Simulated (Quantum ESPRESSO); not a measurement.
# Relaxation of cell and atoms of TiO₂

TiO₂ (6 atoms in the cell), computed with Kohn-Sham DFT of a periodic cell, BP86 with D4, PseudoDojo 0.4.1 SR PBE standard, no spin polarisation (Quantum ESPRESSO 7.5).

The structure derives from a Materials Project entry.

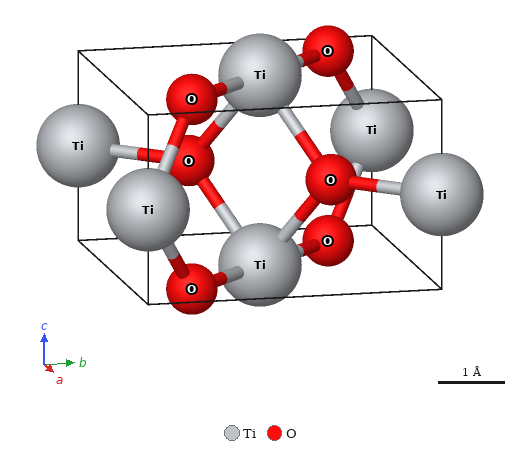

Figure 1. The structure as given in the input (ball-and-stick view of the cell of the calculation, seen slightly off an axis). An atom can appear more than once, as a periodic image. Near neighbours in the periodic cell (some may lie outside the picture): Ti has 6 O at 1.95 to 1.98 Å; O has 3 Ti at 1.95 to 1.98 Å.

The input
```python
import numpy as np
from ase.calculators.espresso import Espresso, EspressoProfile
from ase.io import read

atoms = read('TiO2.cif')

input_data = {
    'control': {'calculation': 'scf', 'prefix': 'pwscf', 'outdir': './tmp', 'tprnfor': True, 'tstress': True, 'disk_io': 'low'},
    'system': {'ecutwfc': 84.0, 'nbnd': 33, 'input_dft': 'bp', 'occupations': 'smearing', 'smearing': 'fd', 'degauss': 0.00367493},
    'electrons': {'conv_thr': 1.2e-09, 'electron_maxstep': 120, 'mixing_beta': 0.5},
}
pseudopotentials = {'Ti': 'Ti.upf', 'O': 'O.upf'}
profile = EspressoProfile(command='pw.x', pseudo_dir='pseudo')
dft = Espresso(profile=profile, input_data=input_data, pseudopotentials=pseudopotentials, kpts=(5, 5, 8), koffset=(0, 0, 0))
from ase.calculators.mixing import SumCalculator
from dftd4.ase import DFTD4
d4 = DFTD4(method='bp86')
atoms.calc = SumCalculator([dft, d4])

from ase.optimize import FIRE
from ase.filters import FrechetCellFilter
done = FIRE(FrechetCellFilter(atoms), trajectory='opt.traj').run(fmax=0.02, steps=30)
print('converged', done)
print('cell (A)', np.round(atoms.cell.cellpar(), 5))
print(f'energy {atoms.get_potential_energy():.8f} eV')
print('forces (eV/A)')
print(np.round(atoms.get_forces(), 6))
print('stress (eV/A^3, Voigt)')
print(np.round(atoms.get_stress(), 8))
print(f'Fermi level {dft.get_fermi_level():.4f} eV')
print(f'D4 part {d4.get_potential_energy(atoms):.8f} eV')
atoms.write('final.traj')
```

File TiO2.cif
```
data_TiO2
_cell_length_a 4.59983732
_cell_length_b 4.59983732
_cell_length_c 2.95921356
_cell_angle_alpha 90.00000000
_cell_angle_beta 90.00000000
_cell_angle_gamma 90.00000000
_space_group_name_H-M_alt 'P1'
_space_group_name_Hall 'P 1'
_space_group_IT_number 1
loop_
_space_group_symop_operation_xyz
'x,y,z'
loop_
_atom_site_label
_atom_site_type_symbol
_atom_site_symmetry_multiplicity
_atom_site_Wyckoff_symbol
_atom_site_fract_x
_atom_site_fract_y
_atom_site_fract_z
_atom_site_occupancy
Ti1 Ti 1 a 0.0000000000 0.0000000000 0.5000000000 1
Ti2 Ti 1 a 0.5000000000 0.5000000000 0.0000000000 1
O1 O 1 a 0.3043213200 0.3043213200 0.5000000000 1
O2 O 1 a 0.1956786800 0.8043213200 0.0000000000 1
O3 O 1 a 0.8043213200 0.1956786800 0.0000000000 1
O4 O 1 a 0.6956786800 0.6956786800 0.5000000000 1
```

Run on 1 thread of AMD EPYC (Zen 3), 24 GiB of memory available, shared host.

Command:
```bash
OMP_NUM_THREADS=1 python run.py
```

Output
```
Step          Energy          fmax
FIRE:    0    -5048.667319        0.191094
FIRE:    1    -5048.668115        0.174439
FIRE:    2    -5048.669399        0.142684
FIRE:    3    -5048.670697        0.098662
FIRE:    4    -5048.671627        0.047486
FIRE:    5    -5048.672002        0.041975
FIRE:    6    -5048.671851        0.047837
FIRE:    7    -5048.671869        0.046912
FIRE:    8    -5048.671900        0.044388
FIRE:    9    -5048.671942        0.041099
FIRE:   10    -5048.671986        0.037106
FIRE:   11    -5048.672044        0.031916
FIRE:   12    -5048.672078        0.026329
FIRE:   13    -5048.672095        0.020046
FIRE:   14    -5048.672110        0.013188
converged True
cell (A) [ 4.58381  4.58381  2.94707 90.      90.      90.     ]
energy -5048.67210984 eV
forces (eV/A)
[[-0.        0.        0.      ]
 [-0.        0.       -0.      ]
 [ 0.008301  0.008301  0.      ]
 [-0.008301  0.008301 -0.      ]
 [ 0.008301 -0.008301 -0.      ]
 [-0.008301 -0.008301  0.      ]]
stress (eV/A^3, Voigt)
[-0.00025812 -0.00025812 -0.00127787 -0.         -0.          0.        ]
Fermi level 10.0881 eV
D4 part -1.92464034 eV
```

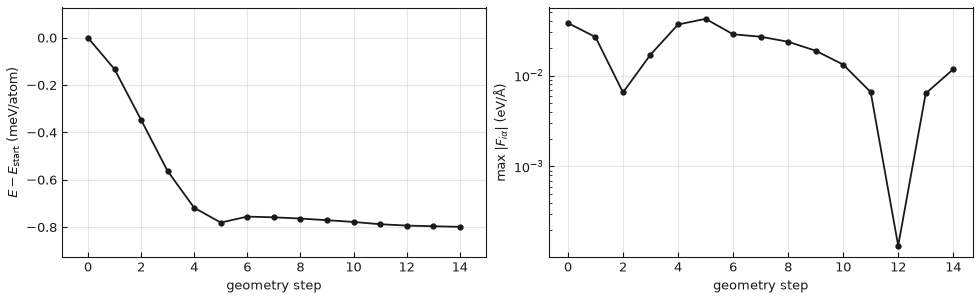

Figure 2. Progress of the relaxation, step by step (steps are counted from 0). After 14 geometry steps the energy has fallen by 0.8 meV per atom. Largest force component: 0.038 eV/Å at the start, 0.012 eV/Å at the end. The atoms keep their places relative to the cell (all moves are under 0.005 Å). Cell: a = b 4.600 → 4.584 Å (−0.3 %), c 2.959 → 2.947 Å (−0.4 %). Volume −1.1 %. Among the contacts that change: Ti1–O3 1.980 → 1.972 Å, Ti1–O4 1.952 → 1.945 Å. The space group stays P4_2/mnm (No. 136). (Atoms are counted from 1 in the order of the input.)

Summary

```json
{"quantity": "outcome", "value": "converged"}
{"quantity": "space group (tolerance 0.01 Å)", "value": "P4₂/mnm (136)"}
{"quantity": "electrons treated", "value": "48"}
{"quantity": "free energy", "value": "−5048.6726 eV"}
{"quantity": "dispersion energy", "value": "−1.9246 eV"}
{"quantity": "Fermi energy", "value": "10.088 eV"}
{"quantity": "gap on the k-point mesh", "value": "1.91 eV"}
{"quantity": "pressure", "value": "0.10 GPa"}
{"quantity": "final volume", "value": "61.92 Å³"}
{"quantity": "largest force (length of the vector) at the end", "value": "0.012 eV/Å"}
{"quantity": "final cell", "value": "a = 4.584 Å, b = 4.584 Å, c = 2.947 Å, α = 90.00°, β = 90.00°, γ = 90.00°"}
{"quantity": "wall time", "value": "18 min"}
{"quantity": "peak memory", "value": "0.16 GiB"}
```

Further notes kept with the run: potentials made for another functional. Points of doubt noted for this run: potentials made for another functional.
